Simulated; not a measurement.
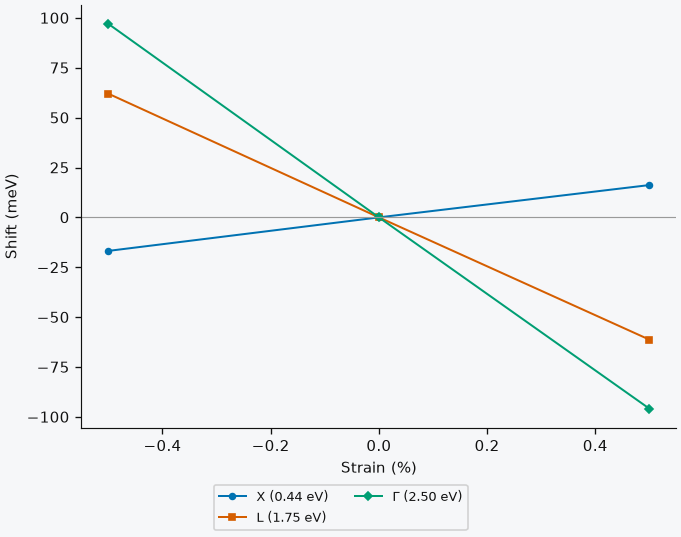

Shifts of the lowest conduction level at the points named, against the centre of the valence top at Γ (unstrained energies in the legend).

System: antifluorite-type Mg2Si, space group Fm-3m (No. 225), 3 atoms in the primitive cell, in a cell relaxed beforehand; cubic a = 6.339 Å. Here all lengths are changed by ±0.5 %, and the atoms are carried along without relaxing. Computed with an electronic-structure code: r2SCAN, built-in PAW set, no spin polarisation, no spin-orbit coupling, 6×6×6 k mesh, 500 eV cutoff.

Question: How fast does each conduction level move?

Answer: For each 1 % of strain: +33 meV at X, −123 meV at L and −193 meV at Γ. Over dlnV = 3 % that gives deformation potentials of +1.1 eV at X, −4.1 eV at L and −6.4 eV at Γ, against the valence top.

The PAW data sets were made with another functional. LDA, GGA and most meta-GGA functionals understate gaps.

Run times: 3 timed runs behind this (inputs of 3 atoms) took 2.8 s of wall time each, on 2 threads of Arm Neoverse V1. The hosts were shared with other jobs. The program was a development build.
